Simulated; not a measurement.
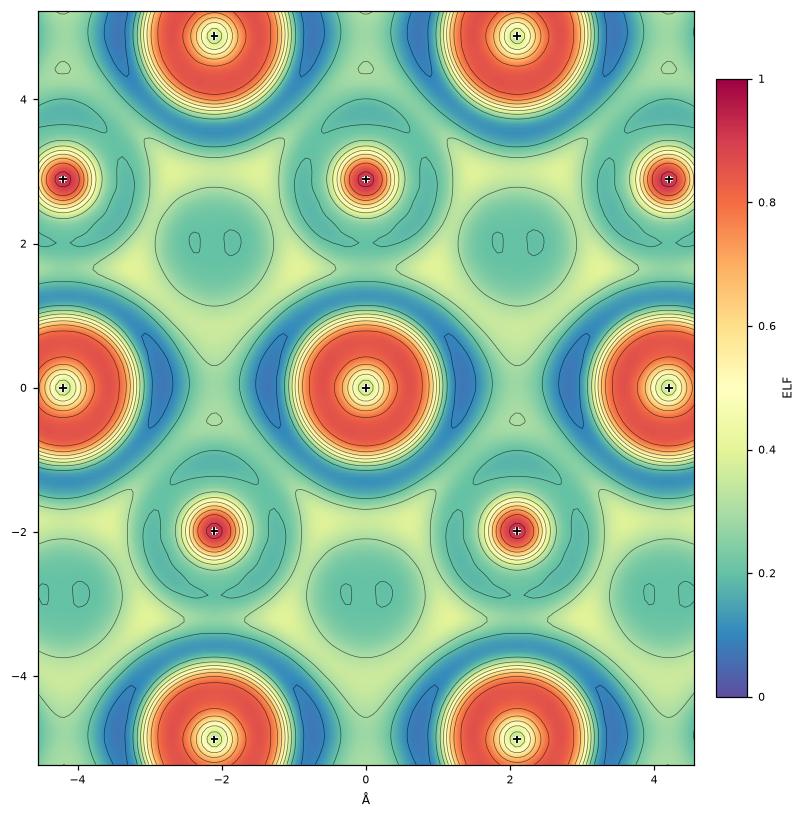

The ELF on a plane through atoms (crosses mark nuclei in the plane).

Computed with DFT PBEsol, scalar-relativistic, plane waves, PAW.

Candidates:
A. Ga2Pt, a = 5.67 Å, b = 5.67 Å, c = 5.67 Å, α = 90.00°, β = 90.00°, γ = 90.00°. Space group Fm-3m; changed on purpose from its base cell (volume × 0.88); computed pressure about 24 GPa in this cell.
B. YCu2, a = 4.20 Å, b = 6.63 Å, c = 7.16 Å, α = 90.00°, β = 90.00°, γ = 90.00°. Space group Imma; changed on purpose from its base cell (volume × 0.97, shape and atoms relaxed); computed pressure about 3 GPa in this cell; computed without spin polarisation.

### Which candidate gave the map?

Candidate B: YCu2 on the (011) plane of the conventional cell, which holds Y and Cu. Y–Cu (2.89 Å): the ELF is about 0.20 at the midpoint (no localised pair shows between them).

Wall times: PBEsol single point (3 atoms), 6.2 s; PBEsol fixed-volume relaxation (6 atoms), 5.3 min. They ran on one thread of Arm Neoverse V1. The times give a sense of scale, and aren't a controlled comparison. The hosts were shared, and the program was a development build.
